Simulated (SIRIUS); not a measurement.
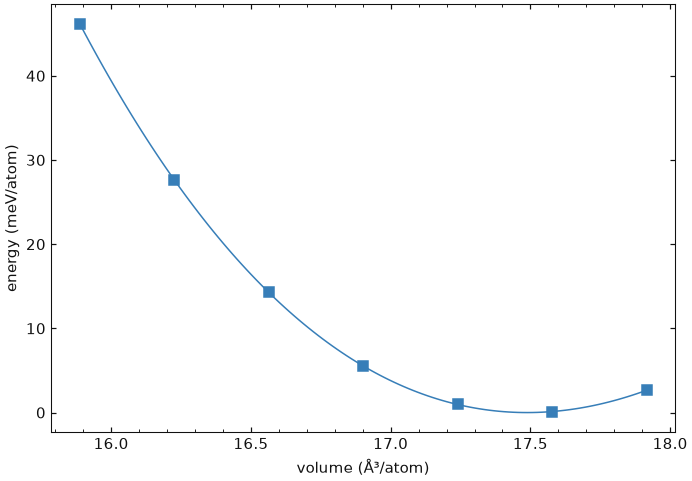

The figure shows the energy against volume for SrO, space group Fm-3m (No. 225).

The given structure:
```yaml
crystal:
  lattice:
    - [0.00000, 2.56630, 2.56630]
    - [2.56630, 0.00000, 2.56630]
    - [2.56630, 2.56630, 0.00000]
  atoms:
    - { symbol: Sr, position: [0.50000, 0.50000, 0.50000] }
    - { symbol: O, position: [0.00000, 0.00000, 0.00000] }
```

Computed with SIRIUS 7.10.0: plane-wave DFT, no spin polarisation; energies at scaled volumes of the given cell, shape and fractions fixed, counted from the fit's minimum, third-order Birch-Murnaghan fit. Level: PBE.

- k mesh: 9×9×9
- occupations: Fermi–Dirac
- smearing width: 0.05 eV
- potentials: dojo sr pbe 0.4.1 standard
- wave cutoff: 1152 eV
- density cutoff: 4606 eV

From this curve and the settings, what does the calculation give for the pressure at the same points?

The pressure falls from 10.08 GPa at volume 15.89 Å³/atom to −1.96 GPa at 17.92 Å³/atom, and changes sign near 17.49 Å³/atom.

```tsv
volume (Å³/atom)	pressure (GPa)
15.89	10.08
16.23	7.50
16.56	5.18
16.90	3.10
17.24	1.23
17.58	-0.45
17.92	-1.96
```

Run time: the PBE equation of state behind this (2 atoms in its input) needed 6.8 min of wall time on one thread of Arm Neoverse V1. The host was shared, so the time is rough.
